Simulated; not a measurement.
Te

```yaml
crystal:
  lattice:
    - [4.11746, 0.00000, 0.00000]
    - [-2.05873, 3.56582, 0.00000]
    - [0.00000, 0.00000, 5.97004]
  atoms:
    - { symbol: Te, position: [0.30004, 0.00000, 0.33333] }
    - { symbol: Te, position: [0.00000, 0.30004, 0.66667] }
    - { symbol: Te, position: [0.69996, 0.69996, 0.00000] }
```

Space group P3₁21; changed on purpose from its base cell (volume × 0.91, shape and atoms relaxed); computed pressure about 4 GPa in this cell.

Level of theory: DFT PBE+D3(BJ), scalar-relativistic, plane waves, PAW.

Predict the valence pseudo-density and electron localisation function between the atoms.

Answer. Te–Te (2.92 Å): the density is about 0.36 e/Å³ at the midpoint; the ELF reaches about 0.60 near the midpoint.
Te–Te (3.20 Å): ρ at the midpoint is about 0.23 e/Å³; the ELF is about 0.40 at the midpoint.

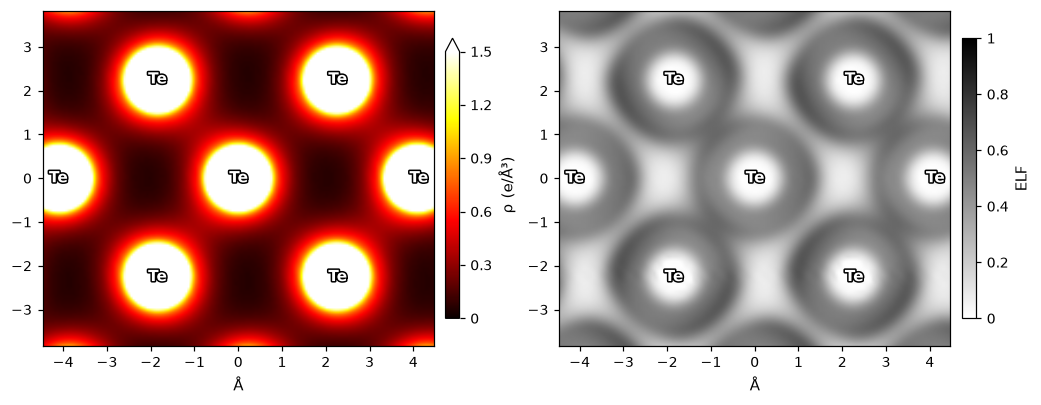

Computed valence pseudo-density and electron localisation function on the (011̄) plane of the conventional cell, in this order. 

Run time: a run of the PBE+D3(BJ) fixed-volume relaxation behind this (3 atoms in its input) took 25 s (wall time) on 2 threads of AMD EPYC 9R45 (Zen 5). Launch command: `dft run input.yaml --threads 2 --pin off --max-ram 5120MiB --backend cpu --events-out ev --progress --plain --runs-dir out`. The host was shared, and the program was a development build.
